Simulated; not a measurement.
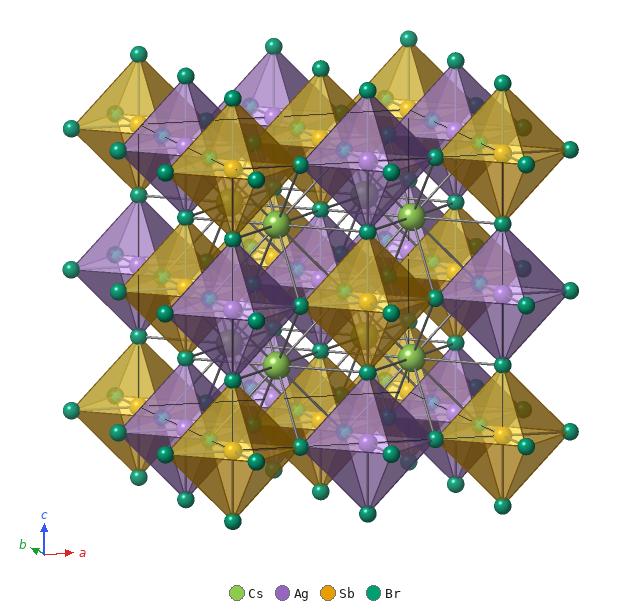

This polyhedral model is shown slightly off an axis. One conventional unit cell is framed, with atoms on its boundary repeated. Some neighbours outside the box are added.

The composition is Cs2AgSbBr6.

To which structure type does it belong?

Answer. Double perovskite (elpasolite, K₂NaAlF₆ type).

What is the coordination of Cs?

Answer. Each Cs has twelve Br in a cuboctahedral arrangement.

How do the coordination polyhedra connect to each other, and what are they?

Answer. The polyhedra are AgBr6 octahedra and SbBr6 octahedra; they share corners.

It derives from a structure listed in the Materials Project. Earlier steps of the study may have refined or changed the cell and positions. An electronic-structure calculation with the program was run on it.

Cost: a run of the r2SCAN single point behind this (10 atoms in its input) took 2.2 min (wall time) on 2 threads of Arm Neoverse V1, with a peak memory of 2.2 GiB. The host was shared, so the time is rough. The program was a development build.
